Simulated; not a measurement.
System: InGaP₂, space group R3m (No. 160).

Starting cell:
```xyz
4
Lattice="2.0069 1.1587 6.5882 -2.0069 1.1587 6.5882 0.0000 -2.3174 6.5882" Properties=species:S:1:pos:R:3 pbc="T T T"
In    0.0000    0.0000    9.8943
Ga    0.0000    0.0000    0.0047
P     0.0000    0.0000    2.3580
P     0.0000    0.0000   12.4488
```

Method: homogeneous strain of a crystal along one Voigt pattern with engineering shear, fractional coordinates fixed, by plane-wave density functional theory with PAW datasets, free energies less that of the undisturbed cell; scalar-relativistic. Level: r2SCAN, no spin polarisation.

- wave cutoff: 500 eV
- k mesh: 12×12×12
- occupations: Gaussian
- smearing width: 0.05 eV
- k shift: (0, 0, 0) (mesh steps)
- start: relaxed
- strain pattern: (0, 1, 0, 0, 0, 0) (xx yy zz yz xz xy with engineering shear)

Describe the result: the energy change and tensile stress summed over the strain pattern against strain. The strain takes the values −0.04, −0.03, −0.02, 0.00, 0.01, 0.03, 0.04.

The energy rises on both sides of the starting structure, which is therefore the lowest of these points. The energy change is 20.76 meV/atom at strain −0.04 and 16.72 meV/atom at 0.04; the lowest computed point is at strain 0.00 (0.00 meV/atom). The tensile stress summed over the strain pattern rises from −7.6 GPa at strain −0.04 to 5.5 GPa at 0.04, and changes sign near 0.00. The slope of stress against strain at the start, which at zero pressure is the clamped-ion constant C22, is 162 GPa.

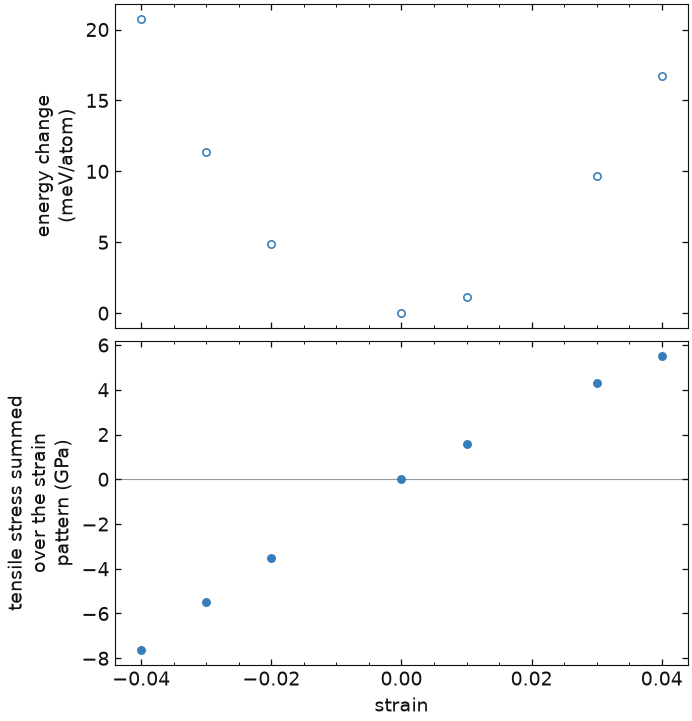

Timing: 7 of the runs behind this (r2SCAN single point; inputs of 4 atoms) needed 50 s to 1.7 min of wall time each (median 84 s), on one thread of Intel Xeon 6975P-C (Granite Rapids). Launch command: `dft run input.yaml --threads 1 --pin off --max-ram 2560MiB --backend cpu --events-out ev --progress --plain --runs-dir out`. The hosts were shared with other jobs. The program was a development build.
